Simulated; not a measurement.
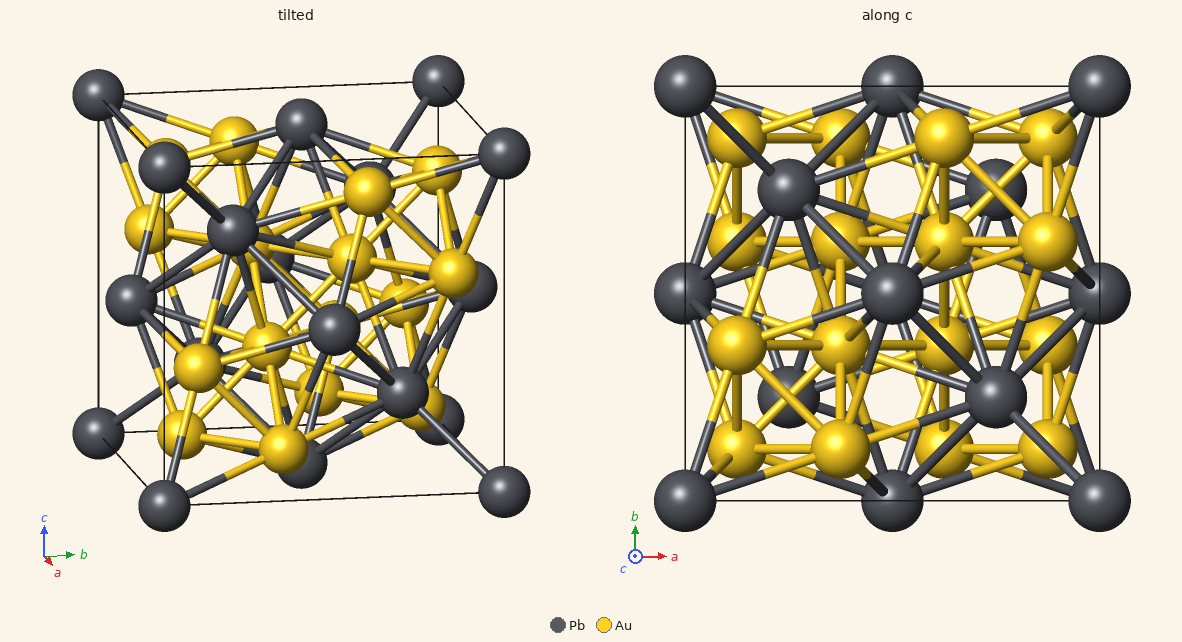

Crystal structure, ball-and-stick style, seen slightly off an axis and along the c axis. Thin lines show the conventional unit cell, with boundary atoms drawn in all their periodic places. Cell: a = 7.96 Å, b = 7.96 Å, c = 7.96 Å, α = 90.00°, β = 90.00°, γ = 90.00°.

The model was built from a structure as deposited in the Crystallography Open Database. Earlier steps of the study, as a rule a relaxation of our own, may have changed the cell and positions, so they can lie some per cent off the listed ones. The program was used for an electronic-structure calculation on it.

Describe the crystal.

Formula: PbAu₂. Its lattice is face-centred cubic, its space group Fd-3m (No. 227). This arrangement goes by the name cubic Laves phase (C15, MgCu₂ type). It has 24 atoms to the cell (8 Pb, 16 Au). The coordination shell of Pb holds twelve Au and four Pb (about 3.3 Å to Au, 3.4 Å to Pb). About every Au there are six Pb and six Au (about 3.3 Å to Pb, 2.8 Å to Au). The bonds build a three-dimensional framework.

Level of theory and settings: DFT PBEsol, scalar-relativistic, plane waves, PAW, plane waves up to 420 eV, k-points about 0.17 Å⁻¹ apart, Gaussian smearing of 0.01 eV, no spin polarisation.

What is the electronic character?

A metal: bands cross the Fermi level.

How charged are the atoms, by the Bader scheme?

Pb +0.58 e; Au -0.29 e.

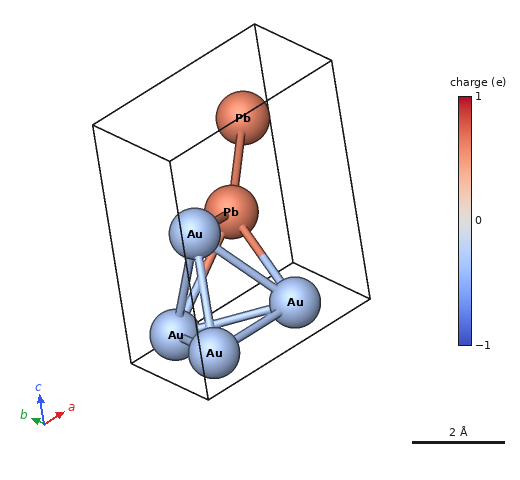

The atoms coloured by those charges. The run's cell of 6 atoms is drawn, so axes and origin can differ from the first picture.

Is the structure in equilibrium?

Yes. All forces vanish to within 0.01 eV/Å. The pressure is 0.0 GPa, close to zero.

A run of the PBEsol single point behind this (6 atoms in its input) took 80 s (wall time) on one thread of Arm Neoverse V1, with a peak memory of 0.65 GiB. Command: `dft run input.yaml --threads 1 --pin off --max-ram 2560MiB --backend cpu --events-out ev --progress --plain --runs-dir out`. The host was shared, and the program was a development build.
